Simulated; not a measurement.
This input was run:

```
crystal:
  lattice:
    - [5.0409715241, 0.0, 0.0]
    - [-2.5204857621, 4.3656093996, 0.0]
    - [0.0, 0.0, 23.1160119731]
  atoms:
    - { symbol: Cu, position: [0.1666666667, 0.3333333333, 0.3677104861] }
    - { symbol: Cu, position: [0.1666666667, 0.8333333333, 0.3677104861] }
    - { symbol: Cu, position: [0.6666666667, 0.3333333333, 0.3677104861] }
    - { symbol: Cu, position: [0.6666666667, 0.8333333333, 0.3677104861] }
    - { symbol: Cu, position: [0.3333333333, 0.1666666667, 0.4575747222] }
    - { symbol: Cu, position: [0.3333333333, 0.6666666667, 0.4575747222] }
    - { symbol: Cu, position: [0.8333333333, 0.1666666667, 0.4575747222] }
    - { symbol: Cu, position: [0.8333333333, 0.6666666667, 0.4575747222] }
    - { symbol: Cu, position: [0.1666666667, 0.3333333333, 0.5474379165] }
    - { symbol: Cu, position: [0.1666666667, 0.8333333333, 0.5474379165] }
    - { symbol: Cu, position: [0.6666666667, 0.3333333333, 0.5474379165] }
    - { symbol: Cu, position: [0.6666666667, 0.8333333333, 0.5474379165] }
    - { symbol: Cl, position: [0.6666666667, 0.8333333333, 0.6486664504] }
basis:
  ecutwfc: 420
kpoints:
  mp_grid: { grid: [6, 6, 1] }
hamiltonian:
  xc: pbe
  dispersion: d3bj
scf:
  occupations: { method: gaussian, width: 0.1 }
output:
  forces: true
  eigenvalues: true
  write_density: true
  write_potential: true
  elf: true
  volumetric_format: npy
relax:
  adjacent_minimum: "off"
  f_tol: 0.03
  max_steps: 70
  constraints: [{ sites: [0, 1, 2, 3] }]
efield:
  axis: 3
  dipole_correction: true
  ramp_width: 0.04
```

Command:
```bash
dft run input.yaml --threads 2 --pin off --max-ram 5120MiB --backend cpu --events-out ev --progress --plain --runs-dir out
```

What does the potential across the slab give for the work function?

The work function is 6.09 eV at the right face and 4.85 eV at the left. The vacuum level is 1.24 eV higher at the right than at the left, so the slab carries a dipole along its normal; the ramp in the vacuum, at or near the edge of the plot, is the dipole correction that keeps each side flat. The outermost atoms are 6.3 Å apart, which leaves 16.8 Å of vacuum in a cell 23.1 Å high.

The electron count is odd and the run has no spin polarisation, so a magnetic state may lie lower.

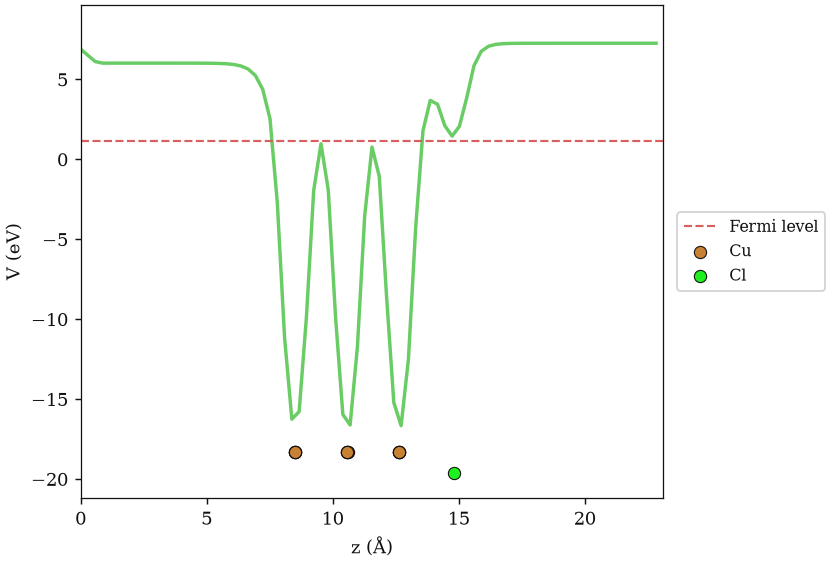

Plane-averaged electrostatic potential energy of an electron across the slab; circles at the bottom mark the heights of the atoms (positions after relaxation).

Time and hardware: the PBE+D3(BJ) relaxation behind this (13 atoms in its input) took 5.5 min on 2 threads of Intel Xeon at 2.5 GHz (Skylake/Cascade Lake), with a peak memory of 1.3 GiB. The host was shared with other jobs. The program was a development build.
